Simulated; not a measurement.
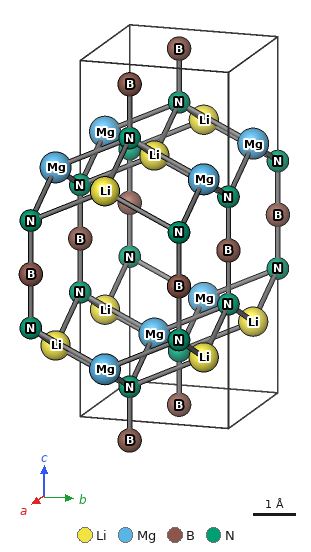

This is crystalline LiMgBN2 (built on the database structure type) at its r2SCAN-relaxed geometry. The picture is a ball-and-stick view of the conventional cell (2 times the calculation's cell), repeated 2 × 1 × 1 with one cell outlined, seen slightly off an axis. Lengths and directions refer to the drawn axes.

Computed with DFT, r2SCAN, plane waves, PAW. Settings: plane-wave cutoff 500 eV; k-point mesh 10 × 10 × 10; occupations fixed; no spin polarisation.

Now this is done to it. The cell is strained by +1.5 % along b and none across it (volume +1.5 %). The atoms were relaxed with r2SCAN under that strain, and this is a single point on that geometry.

### What does the calculation give for the changed structure?

The energy rises by 1.1 meV per atom. Pressure: 0.0 GPa before, −1.2 GPa after. The principal stresses (compression positive) are −0.8 GPa along a, −0.9 GPa along c, −1.8 GPa along b. The forces stay under 0.01 eV/Å. The band gap: 2.97 eV before, 2.90 eV after. Among the bonded contacts that change: Mg–N 2.079 → 2.085 to 2.098 Å, Li–N 2.079 → 2.086 to 2.098 Å. The space group (tolerance 0.01 Å) goes from I-4m2 (No. 119) to Imm2 (No. 44).

Drawn alike, the variant:

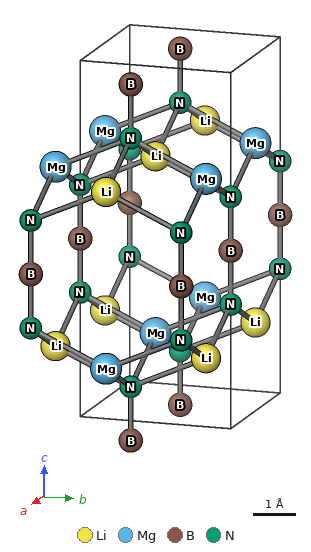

Of two timed runs behind this (r2SCAN single point; inputs of 5 atoms), the shorter needed 11 s of wall time and the longer 15 s, on 4 threads of Arm Neoverse V2. Launch command: `dft run input.yaml --threads 4 --pin off --max-ram 4608MiB --backend cpu --events-out ev --progress --plain --runs-dir out`. The hosts were shared, and the program was a development build.
